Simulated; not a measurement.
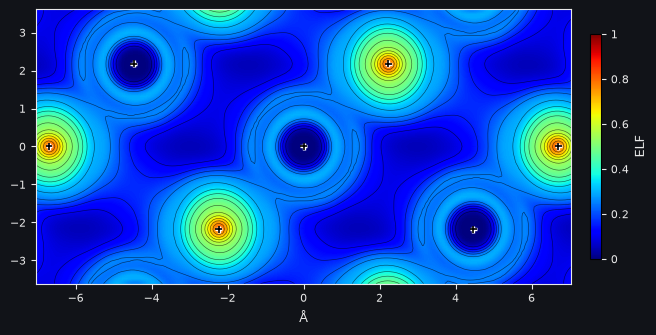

The ELF on a plane through atoms (crosses mark nuclei in the plane).

Level of theory: DFT PBE, scalar-relativistic, plane waves, PAW.

Candidates:
A. SrTiO$_{3}$, a = 3.94 Å, b = 3.94 Å, c = 3.94 Å, α = 90.00°, β = 90.00°, γ = 90.00°. Space group Pm-3m; computed without spin polarisation.
B. InHg, a = 3.76 Å, b = 3.76 Å, c = 13.40 Å, α = 90.00°, β = 90.00°, γ = 120.00°. Space group R-3m; computed without spin polarisation.

Which system is this?

Candidate B: InHg on the (110) plane of the conventional cell, which holds In and Hg. In–Hg (3.12 Å): the ELF is about 0.25 at the midpoint: no localised pair shows between them.

Cost: of two timed runs behind this (PBE cell relaxation), the shorter needed 9 s of wall time and the longer 2 min, on 1 to 2 threads of AMD EPYC 7R43 (Zen 3) or Intel Xeon Platinum 8375C (Ice Lake). Shared hosts; development build.
